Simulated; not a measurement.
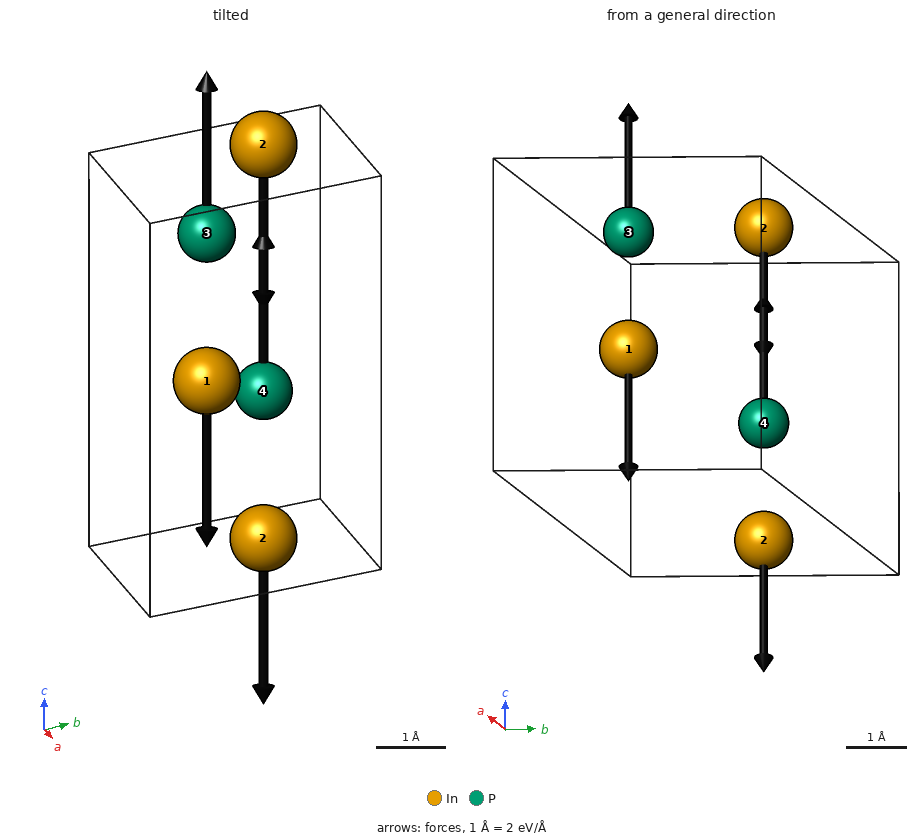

Spheres-only drawing of the structure, looking slightly off an axis and from a general direction. The frame is the simulation cell; atoms at its boundary are shown with their periodic copies. The arrows are the computed forces on the atoms.

System: InP. Results below were computed with DFT PBEsol, scalar-relativistic, plane waves, PAW; the settings were wavefunction cutoff 420 eV, Brillouin-zone sampling on a 12×12×6 mesh, Gaussian smearing of 0.02 eV, no spin polarisation.

### Is this an equilibrium geometry?

No. The atoms still feel forces of up to about 4.1 eV/Å, far above a usual threshold of 0.01 to 0.03 eV/Å.

### Which atom feels the largest force?

In1, In2, P3 and P4, about 4.1 eV/Å.

### How large is the mean force on each element?

Mean magnitudes: about In 4.1 eV/Å, P 4.1 eV/Å.

Starting structure: a structure listed in the Materials Project. The cell was then strained or its atoms displaced on purpose. It went into a calculation with the program.

Run time: the PBEsol single point behind this (4 atoms in its input) needed 5 s (wall time) on one thread of AMD EPYC 9R45 (Zen 5), with a peak memory of 0.47 GiB. The host was shared, and the program was a development build.
